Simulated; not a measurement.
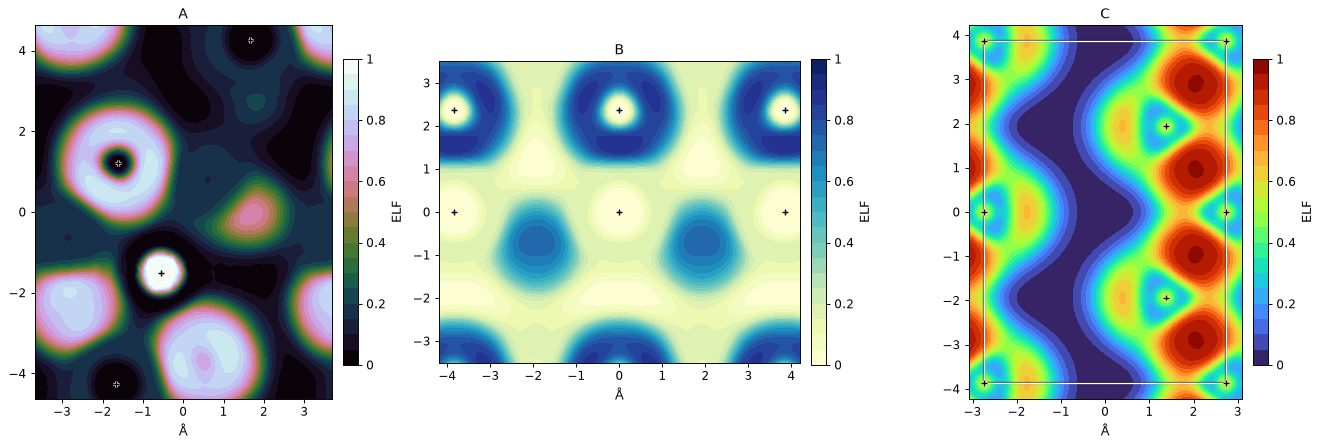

The electron localisation function of 3 systems, each on a plane through atoms (crosses mark nuclei in the plane).

Computed with DFT PBE, scalar-relativistic, plane waves, PAW.

System 1: ZnS, the (010) plane of the conventional cell. Space group P6₃mc; a cell that goes back to a database of computed crystals (as listed there, or changed since), not necessarily the ambient phase.

```
CELL_PARAMETERS angstrom
3.84407 0.00000 0.00000
-1.92203 3.32906 0.00000
0.00000 0.00000 6.30464
ATOMIC_POSITIONS crystal
Zn 0.33333 0.66667 0.00027
Zn 0.66667 0.33333 0.50027
S 0.33333 0.66667 0.37473
S 0.66667 0.33333 0.87473
```

System 2: Si, the (110) plane of the conventional cell. Space group Fd-3m.

```xyz
8
Lattice="5.4698 0.0000 0.0000 0.0000 5.4698 0.0000 0.0000 0.0000 5.4698" Properties=species:S:1:pos:R:3 pbc="T T T"
Si    0.0000    0.0000    0.0000
Si    2.7349    2.7349    0.0000
Si    2.7349    0.0000    2.7349
Si    0.0000    2.7349    2.7349
Si    1.3674    1.3674    1.3674
Si    4.1023    4.1023    1.3674
Si    4.1023    1.3674    4.1023
Si    1.3674    4.1023    4.1023
```

System 3: LiZn$_{6}$S$_{6}$ (cell charge +1, with a compensating background) (cell with a defect), the (11̄0) plane of the calculation cell. 

Match each panel to its system.

Panel A is system 3, LiZn$_{6}$S$_{6}$: the plane holds Zn, S and Li. Panel B is system 1, ZnS: the plane holds Zn and S. Zn–S (2.36 Å): the ELF peaks at about 0.90 in the valence shell of S, 0.9 Å from its nucleus, and is about 0.55 at the midpoint. Panel C is system 2, Si: the plane holds Si. Si–Si (2.37 Å): the ELF peaks at about 0.95 between the atoms, as expected for a covalent bond.

Wall time of the runs: PBE cell relaxation (2 runs, 2 to 4 atoms), 8.6 to 35 s each on one thread; PBE relaxation (13 atoms), 52 s on 4 threads. They ran on various Arm Neoverse and Intel Xeon processors. Launch command of the longest: `dft run input.yaml --threads 4 --pin off --max-ram 10240MiB --backend cpu --events-out ev --progress --plain --runs-dir out`. This isn't a like-for-like benchmark. The hosts were shared, and the program was a development build.
